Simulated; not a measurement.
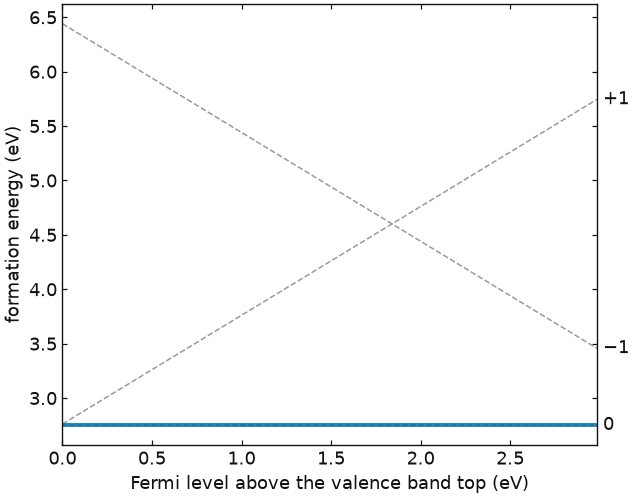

Plotted: formation energy of each charge state against the Fermi level for substitution (removed Li, added K) in LiH. The thick line follows the lowest charge state; the axis spans the host's computed gap.

Structure:
```yaml
crystal:
  lattice:
    - [0.00000, 2.00360, 2.00360]
    - [2.00360, 0.00000, 2.00360]
    - [2.00360, 2.00360, 0.00000]
  atoms:
    - { symbol: Li, position: [0.00000, 0.00000, 0.00000] }
    - { symbol: H, position: [0.50000, 0.50000, 0.50000] }
```

Computed with an electronic-structure code: charge states of a point defect in a periodic supercell, each relaxed, energies over the elements' standard states with the Fermi level at the host's valence band top, point-charge and potential alignment terms added, no band filling term, levels over that top; plane waves with PAW datasets; energies extrapolated to zero smearing. Level: PBE, allowed.

host atoms in supercell 32; wave cutoff 420 eV; k mesh 2×2×2; occupations Gaussian; smearing width 0.01 eV; k shift (0.5, 0.5, 0.5) (mesh steps); start displacement 0 Å; defect kind substitution; removed element Li; added element K; defect place (0, 0, 0) (fraction of the host cell vector); host gap 2.984 eV; static dielectric xx yy zz (14.94, 14.94, 14.94).

Where do the charge transition levels lie?

Charge 0 is the lowest at every Fermi level in the gap, so no transition level lies inside it.

Which charge is stable in p-type, intrinsic and n-type conditions?

The lowest state is 0 at the valence band top, 0 at mid-gap and 0 at the conduction band bottom, 2.98 eV higher.

Note: charged cell in a neutralising background; coarse k mesh; fractional moment from partly filled bands; narrow smearing for a metal; potential alignment in doubt; small supercell; starting moments lost; symmetry that the supercell leaves at the site kept.

The computed values:

```tsv
charge	formation energy with the Fermi level at the valence band top (eV)
+1	2.76
0	2.75
-1	6.44
```

Wall time of the runs with 32 atoms in the input: PBE single point, 1.2 s; PBE relaxation (3 runs), 5.1 to 6 s each. They ran on 4 threads of Intel Xeon Platinum 8488C (Sapphire Rapids). Launch command: `dft run input.yaml --threads 4 --pin off --max-ram 6144MiB --backend cpu --events-out ev --progress --plain --runs-dir out`. The times give a sense of scale, and aren't a controlled comparison. The machines were shared, so the times are rough. The program was a development build.
